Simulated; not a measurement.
System: PbSe, space group Cmcm (No. 63).

Starting cell:
```xyz
4
Lattice="2.1549 -6.1339 0.0000 2.1549 6.1339 0.0000 0.0000 0.0000 4.4505" Properties=species:S:1:pos:R:3 pbc="T T T"
Pb    2.1549    1.6164    1.1126
Pb    2.1549   -1.6164    3.3379
Se    2.1549    4.4323    1.1126
Se    2.1549   -4.4323    3.3379
```

Computed with an electronic-structure code: plane-wave DFT, no spin polarisation; energies at scaled volumes of the given cell, shape and fractions fixed, counted from the fit's minimum, third-order Birch-Murnaghan fit. Level: PBE.

- k mesh: 7×7×6
- occupations: Fermi–Dirac
- smearing width: 0.05 eV
- potentials: built-in PAW
- wave cutoff: 420 eV
- density cutoff: 1680 eV

Predict the energy and pressure against volume. The volume takes the values 27.65, 28.24, 28.82, 29.41, 30.00, 30.59, 31.18 Å³/atom.

A third-order Birch–Murnaghan fit gives V0 = 30.05 Å³/atom, B0 = 44.9 GPa and B′ = 4.4. The energy is 31.31 meV/atom at volume 27.65 Å³/atom and 5.52 meV/atom at 31.18 Å³/atom; the lowest computed point is at volume 30.00 Å³/atom (0.01 meV/atom), and no other minimum shows. The pressure falls from 4.50 GPa at volume 27.65 Å³/atom to −1.52 GPa at 31.18 Å³/atom, and changes sign near 30.06 Å³/atom.

| volume (Å³/atom) | energy (meV/atom) | pressure (GPa) |
| --- | --- | --- |
| 27.65 | 31.31 | 4.50 |
| 28.24 | 17.20 | 3.21 |
| 28.82 | 7.57 | 2.05 |
| 29.41 | 1.98 | 1.01 |
| 30.00 | 0.01 | 0.08 |
| 30.59 | 1.30 | −0.76 |
| 31.18 | 5.52 | −1.52 |

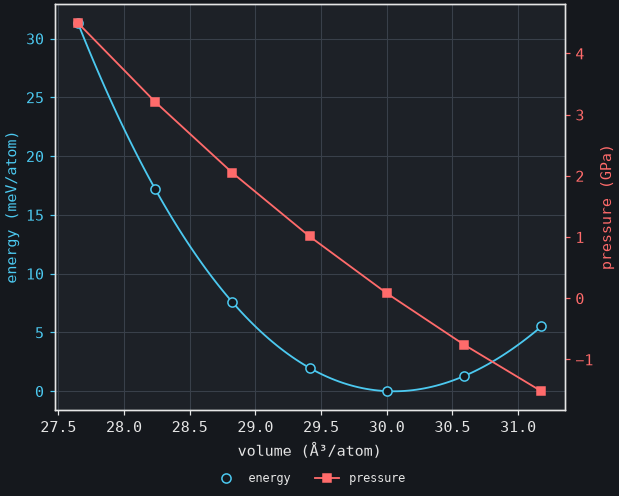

Caveats: spin-orbit coupling left out, heavy elements; the atomic fractions, and in a volume scan the shape, are frozen while scaling, which makes layered, chain and framework solids too stiff.

Time and hardware: the PBE equation of state behind this (4 atoms in its input) needed 38 s (wall time) on 2 threads of AMD EPYC 7B13 (Zen 3). The host was shared with other jobs. The program was a development build.
